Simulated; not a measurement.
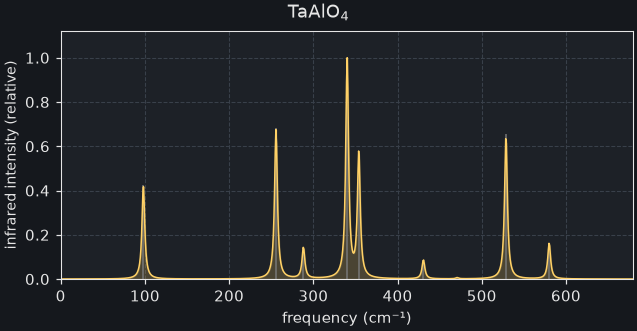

Infrared spectrum of the zone-centre phonons for TaAlO₄, space group Cmmm (No. 65). Lines are broadened by Lorentzians of 4 cm⁻¹ full width; the spectrum is scaled to its strongest line. These are zero-field (TO) frequencies; inactive modes don't show.

The strongest infrared line is at 340.1 cm⁻¹, followed by 255.6 (68 % of it), 528.7 (65 % of it) and 354.0 (57 % of it).

Calculation: perturbation theory at the zone centre of a relaxed insulator, optical modes (intensities summed over a level), dielectric tensors and Born charges, a negative frequency is imaginary, spin-unpolarised plane waves. Level: PBEsol.

periodic directions 3; potentials PAW; wave cutoff 420 eV; k mesh 6×6×8.

The given structure:
```
Ta Al O
1.0
     3.19258   -3.25823    0.00000
     3.19258    3.25823    0.00000
     0.00000    0.00000    2.98096
Ta Al O
1 1 4
Direct
  0.00000 0.00000 0.00000
  0.50000 0.50000 0.50000
  0.69182 0.69182 0.00000
  0.79903 0.20097 0.50000
  0.20097 0.79903 0.50000
  0.30818 0.30818 0.00000
```

The PBEsol phonon run behind this took 1.9 min (wall time) on 4 threads of Arm Neoverse V2, with a peak memory of 1.2 GiB. Launch command: `dft run input.yaml --threads 4 --pin off --max-ram 5529MiB --backend cpu --events-out ev --progress --plain --runs-dir out`. The host was shared, and the program was a development build.
